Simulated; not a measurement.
Consider this structure.

```cif
data_structure
_symmetry_space_group_name_H-M 'P 1'
_symmetry_Int_Tables_number 1
_cell_length_a 3.1950
_cell_length_b 3.1950
_cell_length_c 5.3030
_cell_angle_alpha 90.000
_cell_angle_beta 90.000
_cell_angle_gamma 120.000
_cell_volume 46.88
loop_
_atom_site_label
_atom_site_type_symbol
_atom_site_fract_x
_atom_site_fract_y
_atom_site_fract_z
_atom_site_occupancy
Li1 Li 0.66667 0.33333 0.39100 1
Li2 Li 0.33333 0.66667 0.60900 1
Mn1 Mn 0.00000 0.00000 0.00000 1
O1 O 0.33333 0.66667 0.24900 1
O2 O 0.66667 0.33333 0.75100 1
```

> Work out the structure from the coordinates.

This is Li2MnO2. It is primitive hexagonal, space group P-3m1 (No. 164). In terms of structure types, this is CaAl₂Si₂ type. It has 5 atoms to the cell (2 Li, 1 Mn, 2 O). Each Li has four O in a tetrahedral arrangement at 1.91 to 1.99 Å. Mn is linked to six O in an octahedral arrangement at 2.27 Å. O is linked to four Li and three Mn (1.91 to 1.99 Å to Li, 2.27 Å to Mn). With all bonds counted the structure is a three-dimensional framework. Leaving out the bonds to Li, what remains is MnO2 layers parallel to (001).

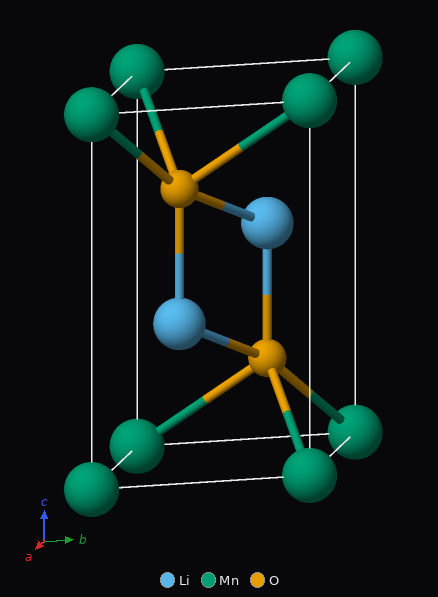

The image is a ball-and-stick drawing of a crystal, viewed slightly off an axis. Thin lines show the conventional unit cell, with boundary atoms drawn in all their periodic places. Colours: lithium blue, manganese teal, oxygen orange.

Origin of the cell: a structure as deposited in the Crystallography Open Database. Earlier steps of the study may have refined or changed the cell and positions. A calculation with the program used it as input.

At this level of theory the cell isn't at rest (stretched, at -10 GPa and force components up to 1.0 eV/Å), so its distances can differ from those at equilibrium, the more so the softer the solid.

Cost: the LDA single point behind this (5 atoms in its input) took 1.9 s on one thread (processor not recorded). Launch command: `dft run input.yaml --threads 1 --pin off --max-ram 1331MiB --backend cpu --events-out ev --progress --plain --runs-dir out`. The program was a development build.
